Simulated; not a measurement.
System: BiPt.

Input file:

```
crystal:
  lattice:
    - [4.315, 0.0, 0.0]
    - [-2.1575, 3.7368996173, 0.0]
    - [0.0, 0.0, 5.49]
  atoms:
    - { symbol: Bi, position: [0.6666666667, 0.3333333333, 0.75] }
    - { symbol: Bi, position: [0.3333333333, 0.6666666667, 0.25] }
    - { symbol: Pt, position: [0.0, 0.0, 0.5] }
    - { symbol: Pt, position: [0.0, 0.0, 0.0] }
hamiltonian:
  xc: r2scan
  pseudopotentials: { kind: paw }
kpoints:
  mp_grid: { grid: [7, 7, 5] }
scf:
  occupations: { method: fermi_dirac, width: 0.05 }
output:
  forces: true
  stress: true
  eigenvalues: true
  write_density: true
  write_potential: true
  elf: true
  volumetric_format: npy
relax:
  f_tol: 0.01
  max_steps: 40
  cell: { stress_tol: 0.05 }
```

Command:

```sh
dft run input.yaml --threads 2 --pin off --max-ram 5632MiB --backend cpu --events-out ev --progress --plain --runs-dir out
```

Below, planes, directions and counts refer to the conventional cell (a = 4.37 Å, b = 4.37 Å, c = 5.56 Å, α = 90.00°, β = 90.00°, γ = 120.00°).

The fields are those of the run's last geometry, not of the input's.

Space group P6₃/mmc.

Computed with Kohn-Sham DFT of a periodic cell, r2SCAN, built-in PAW.

> What will maps of the valence pseudo-density and electron localisation function show?

Pt–Pt (2.78 Å): ρ at the midpoint is about 0.37 e/Å³; the ELF is about 0.30 at the midpoint; no localised pair shows between them.
Bi–Pt (2.88 Å): the density is about 0.33 e/Å³ at the midpoint; the ELF is about 0.35 at the midpoint: no shared electron pair shows on this line.

> Does the calculation give a band gap?

It has no gap at the Fermi level in this calculation.

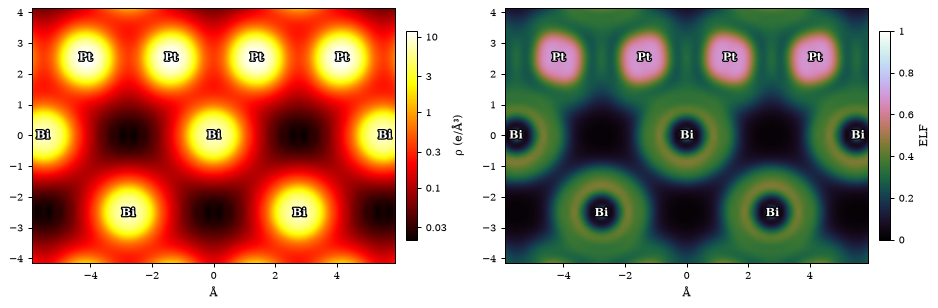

Computed valence pseudo-density and electron localisation function on the (110) plane of the conventional cell, in this order. 

The density is the valence pseudo-density of a PAW calculation; it isn't the true density close to the nuclei.
